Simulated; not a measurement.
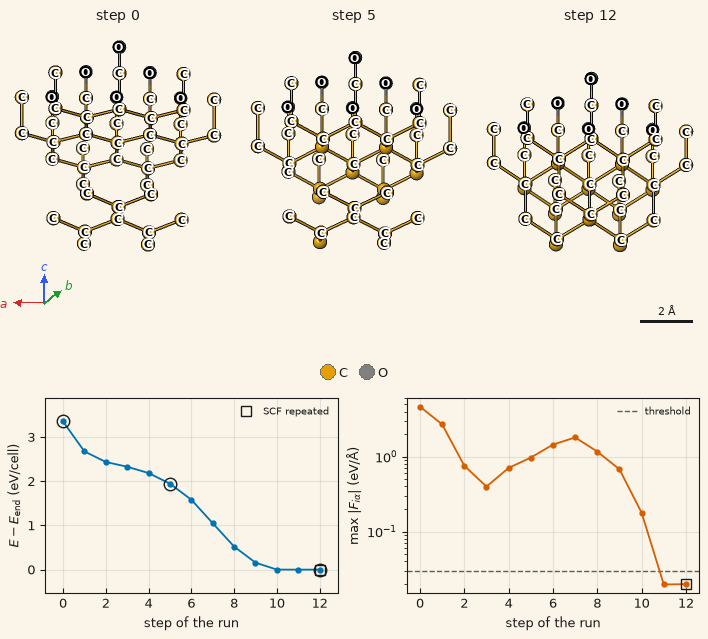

Frames of a constrained relaxation of a slab of composition C9O (cut from the Fd-3m phase), marked on the history of the run. The picture is a ball-and-stick view of the atoms within 4.2 Å of the atom that moves most (axes of the 3 × 3 repeat of the cell, outlined in the plane, without the vacuum), seen from a free direction.

Case: CO put at a top C site. The slab is the (1 1 1) face of C with CO on it. 4 atoms are held fixed.

Computed with DFT PBEsol, scalar-relativistic, plane waves, PAW.

Input file:
```yaml
crystal:
  lattice:
    - [2.5129226041, 0.0, 0.0]
    - [-1.2564613021, 2.1762548129, 0.0]
    - [0.0, 0.0, 26.8183263218]
  atoms:
    - { symbol: C, position: [0.3333333333, 0.6666666667, 0.3169474447] }
    - { symbol: C, position: [0.0, 0.0, 0.3360742229] }
    - { symbol: C, position: [0.0, 0.0, 0.3934545574] }
    - { symbol: C, position: [0.6666666667, 0.3333333333, 0.4125813356] }
    - { symbol: C, position: [0.6666666667, 0.3333333333, 0.4824135973] }
    - { symbol: C, position: [0.3333333333, 0.6666666667, 0.4901486748] }
    - { symbol: C, position: [0.3333333333, 0.6666666667, 0.6151167592] }
    - { symbol: C, position: [0.0, 0.0, 0.6151982409] }
    - { symbol: C, position: [0.0, 0.0, 0.6741131777] }
    - { symbol: O, position: [0.0, 0.0, 0.7169943026] }
basis:
  ecutwfc: 420
kpoints:
  mp_grid: { grid: [12, 12, 1] }
hamiltonian:
  xc: pbesol
scf:
  occupations: { method: gaussian, width: 0.05 }
output:
  forces: true
  eigenvalues: true
  write_density: true
  write_potential: true
  elf: true
  volumetric_format: npy
relax:
  adjacent_minimum: "off"
  f_tol: 0.03
  max_steps: 70
  constraints: [{ sites: [0, 1, 2, 3] }]
efield:
  axis: 3
  dipole_correction: true
  ramp_width: 0.04
```

Run as
```bash
dft run input.yaml --threads 2 --pin off --max-ram 5120MiB --backend cpu --events-out ev --progress --plain --runs-dir out
```

### What happens along the run?

After 11 accepted moves (12 points after the start) the energy has fallen by 3.354 eV per cell of the calculation. Largest force component left free by the constraints: 4.7 eV/Å at the start, 0.02 eV/Å at the end. 1 step only repeated the SCF at the same geometry. The atom that moves furthest is C7 (1.84 Å along the normal (−c)). By element the largest moves are C 1.84 Å, O 1.38 Å. The cell doesn't change. Among the contacts that change: C6–C7 3.351 → 1.542 Å, C8–C9 1.580 → 1.470 Å, C7–C8 1.451 → 1.548 Å, C5–C6 1.466 → 1.538 Å. New near contacts form, among them: C6–C7 (3.35 → 1.54 Å). Bond angles that change, for instance: C7–C8–C9 90.1° → 110.5°, C8–C7–C8 120.0° → 108.5°, C5–C6–C5 118.0° → 109.5°. From step 0 to 5: C7 moves most (0.94 Å), energy −1.408 eV per cell of the calculation. From step 5 to 12: C and O atoms move most (0.93 Å), energy −1.946 eV per cell of the calculation.

Limits of the set-up: the periodic images lie only 2.5 Å apart, so the values are limited by the cell's size.

The PBEsol relaxation behind this (10 atoms in its input) took 73 s on 2 threads of Intel Xeon Platinum 8259CL (Skylake/Cascade Lake), with a peak memory of 0.51 GiB. The host was shared, and the program was a development build.
